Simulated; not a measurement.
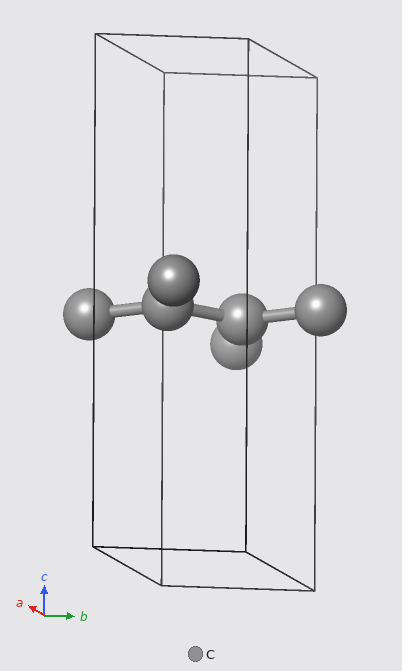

Crystal structure, ball-and-stick style, seen from a general direction. One simulation cell is outlined, and atoms on its boundary appear in each equivalent place. The bonded neighbours beyond the faces are included. Cell: a = 2.472 Å, b = 2.451 Å, c = 8.560 Å, α = 90.40°, β = 90.63°, γ = 120.86°.

In words:

The element is carbon. The cell holds two atoms. The neighbours of C are three C in a trigonal planar arrangement at about 1.4 Å. The contacts within bonding distance build C layers parallel to (001).

The starting point was a structure listed in the Materials Project. The cell was then strained or its atoms displaced on purpose. The program was used for an electronic-structure calculation on it.

At this level of theory the cell isn't at rest (forces up to 1.2 eV/Å), so its distances can differ from those at equilibrium, the more so the softer the solid.

The r2SCAN single point behind this (2 atoms in its input) took 14 s on one thread of AMD EPYC 9R45 (Zen 5), with a peak memory of 0.71 GiB. The host was shared with other jobs. The program was a development build.
